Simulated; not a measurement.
Input of the run:

```yaml
crystal:
  lattice:
    - [-2.236154, 2.236154, 5.067373]
    - [2.236154, -2.236154, 5.067373]
    - [2.236154, 2.236154, -5.067373]
  atoms:
    - { symbol: Ir, position: [0.347716, 0.347716, 0.0], spin: 0.6 }
    - { symbol: Eu, position: [0.000351, 0.000351, 0.0], spin: 7.0 }
    - { symbol: Ge, position: [0.584381, 0.584381, 0.0] }
    - { symbol: Ge, position: [0.745076, 0.245076, 0.5] }
    - { symbol: Ge, position: [0.245076, 0.745076, 0.5] }
hamiltonian:
  xc: blyp
  pseudopotentials: { kind: paw }
magnetization:
  spin_polarized: true
kpoints:
  mp_grid: { grid: [8, 8, 8] }
  band_path:
    path:
      - [[0.0, 0.0, 0.0], [0.0, 0.0, 0.5], [-0.0973660781, 0.0973660781, 0.5], [-0.298683039, 0.298683039, 0.298683039], [0.0, 0.0, 0.0], [0.5, 0.5, -0.5], [0.298683039, 0.701316961, -0.298683039], [0.0, 0.5, 0.0], [0.25, 0.25, 0.25], [0.5, 0.5, -0.0973660781], [0.5, 0.5, -0.5]]
      - [[0.0, 0.0, 0.5], [0.25, 0.25, 0.25]]
    npoints: 14
scf:
  occupations: { method: fermi_dirac, width: 0.05 }
  n_extra_bands: 12
output:
  forces: true
  stress: true
  eigenvalues: true
  fatbands: true
```

System: EuIrGe₃, space group I4mm, 5 atoms in the primitive cell.

Computed with an electronic-structure code: BLYP, built-in PAW, collinear spin, ferromagnetic start, no spin-orbit coupling, 8×8×8 k mesh, 420 eV cutoff, Fermi-Dirac smearing of 0.05 eV.

Predict the main features of the band structure. The path is Γ–X–Y–Σ–Γ–Z–Σ1–N–P–Y1–Z|X–P.

A metal: bands cross the Fermi level along this path. At Y1 the nearest levels lie 0.26 eV below and 2.23 eV above the Fermi level. 3 bands within 1.5 eV of the Fermi level are narrower than 0.3 eV along the path; they lie between −0.4 and −0.2 eV and signal localised states.

The run ends ferromagnetic, with 6.76 μB a cell. Without U or exact exchange the open f shell lies at the Fermi level, which spoils levels, moments and volumes. Spin-orbit coupling is left out, which matters for Ir and Eu. The magnetic state is the one that this start led to; another may lie lower. The PAW data sets were made with another functional. The k mesh is thin for a metal, so its Fermi level is uncertain. The cell is at 6 GPa in this functional. The cell is a database's computed one. Bands are joined in order of energy, so crossings between the computed points show as kinks or gaps. In reduced coordinates of the cell that was run, X is (0, 0, 0.5), Y is (−0.097, 0.097, 0.5), Σ is (−0.299, 0.299, 0.299), Z is (0.5, 0.5, −0.5), Σ1 is (0.299, 0.701, −0.299), N is (0, 0.5, 0), P is (0.25, 0.25, 0.25) and Y1 is (0.5, 0.5, −0.097).

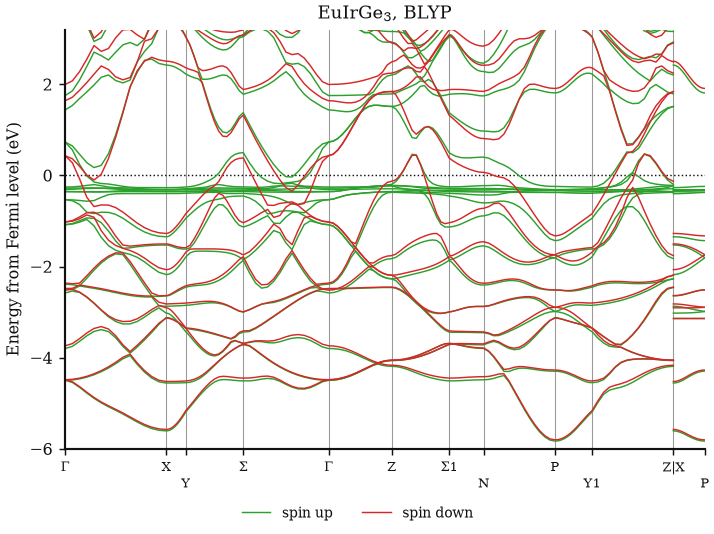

Band structure. Energies are counted from the Fermi level.

The BLYP band structure behind this (5 atoms in its input) took 96 s (wall time) on 2 threads of Intel Xeon Platinum 8488C (Sapphire Rapids), with a peak memory of 0.98 GiB. Command: `dft run input.yaml --threads 2 --pin off --max-ram 5632MiB --backend cpu --events-out ev --progress --plain --runs-dir out`. The host was shared with other jobs. The program was a development build.
